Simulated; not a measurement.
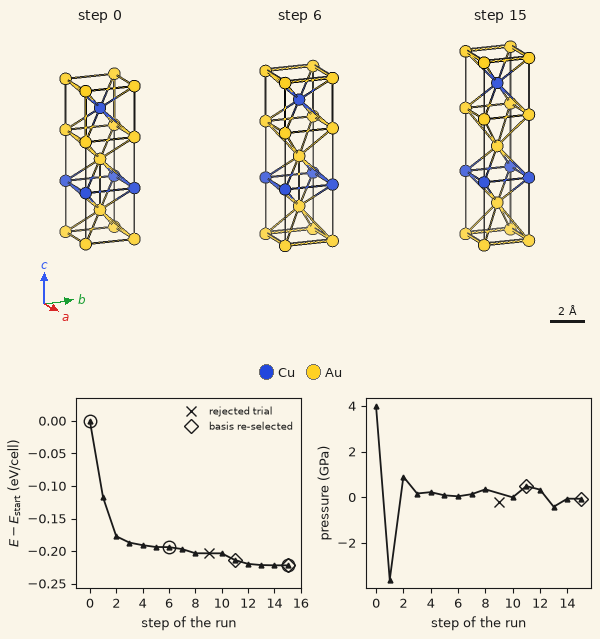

Frames of a relaxation of solid CuAu2 (set up in I4/mmm), marked on the history of the run. Style: ball-and-stick. Shown: the conventional cell (2 times the calculation's cell), slightly off an axis. Lengths and directions refer to the drawn axes.

Case: 1 of 3 Au sites taken by Cu, cell and atoms relaxed.

Level of theory: DFT PBE, scalar-relativistic, plane waves, PAW. (plane-wave cutoff 420 eV; k-point mesh 14 × 14 × 14; occupations gaussian; smearing width 0.1 eV; no spin polarisation; cell and atoms relaxed; force threshold 0.015 eV/Å; at most 60 steps)

Question: What happens along the run?

Answer: The largest moves relative to the cell, 0.13 Å, are those of Au atoms. Cu stays in place. The drawn cell changes as follows: a = b 3.163 → 2.912 Å (−7.9 %), c 9.488 → 11.325 Å (+19.4 %); the volume changes by +1.2 %. Among the contacts that change: Au–Au 3.163 → 3.511 Å, Au–Au 3.163 → 2.912 Å, Cu–Cu 3.163 → 2.912 Å, Au–Au 2.739 → 2.978 Å. The space group stays I4/mmm (No. 139). The energy falls by 0.222 eV per cell of the calculation in 12 accepted moves (15 points after the start). Largest force component: 1.5 eV/Å at the start, 0.00038 eV/Å at the end. The pressure goes from 3.98 to −0.07 GPa. The line search rejected the trial step at point 9 of the run, counted from 0. At 2 points the geometry stayed and the basis and grid were re-selected for the new cell (energy shift of 10.3 meV per cell of the calculation at most each time). The run took 5.9 min on 1 thread of AMD EPYC 7R43 64-Core Processor (Zen 3), on a shared host, peak memory 0.64 GiB. Energy changes below include the shifts from bases selected anew. From step 0 to 6: Au atoms move most (0.13 Å), volume +1.0 %, energy −0.194 eV per cell of the calculation. From step 6 to 15: volume +0.2 %, energy −28.0 meV per cell of the calculation.
